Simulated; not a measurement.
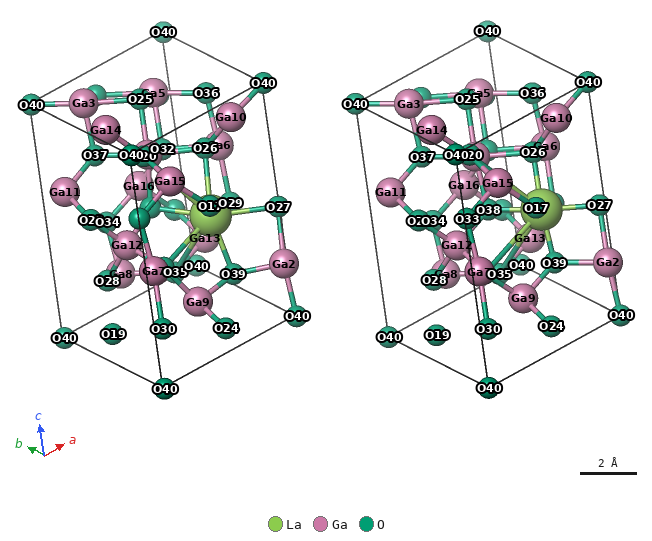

Two geometries of a defect cell of composition LaGa15O24, drawn at one scale. One is the start of a relaxation, the other its converged end. The picture is a ball-and-stick view of the cell of the calculation (origin shifted), seen slightly off an axis.

The calculation used an electronic-structure code, DFT PBEsol, scalar-relativistic, plane waves, PAW. Settings: plane-wave cutoff 420 eV; k-point mesh 2 × 2 × 2; occupations gaussian; smearing width 0.02 eV; mesh shifted by (0.5, 0.5, 0.5); no spin polarisation; atoms relaxed in a fixed cell; force threshold 0.03 eV/Å; at most 40 steps.

Q: Which one is relaxed?

A: The left one is the relaxed one. Over 5 geometry steps the energy falls by 7.255 eV per cell of the calculation. Largest force component: 9.2 eV/Å at the start, 0.023 eV/Å at the end. The atom that moves furthest is an O atom (0.47 Å roughly along [−1 2 0]). By element the largest moves are O 0.47 Å, La 0.29 Å, Ga 0.21 Å. The cell doesn't change. Some distances before and after: La–O 3.409 → 2.830 Å, La–O 2.017 → 2.420 Å, La–O 2.076 → 2.433 Å, La–O 1.947 → 2.271 Å. Bond angles that change, for instance: La–O–Ga 121.6° → 101.3°, O–La–O 169.7° → 154.2°, O–La–O 171.8° → 157.5°.

Limits of the set-up: the periodic images lie only 7.5 Å apart, so the values are limited by the cell's size.

Time and hardware: the PBEsol relaxation behind this (40 atoms in its input) needed 56 s (wall time) on 8 threads of Arm Neoverse V2, with a peak memory of 2 GiB. Launch command: `dft run input.yaml --threads 8 --pin off --max-ram 16384MiB --backend cpu --events-out ev --progress --plain --runs-dir out`. The host was shared, so the time is rough. The program was a development build.
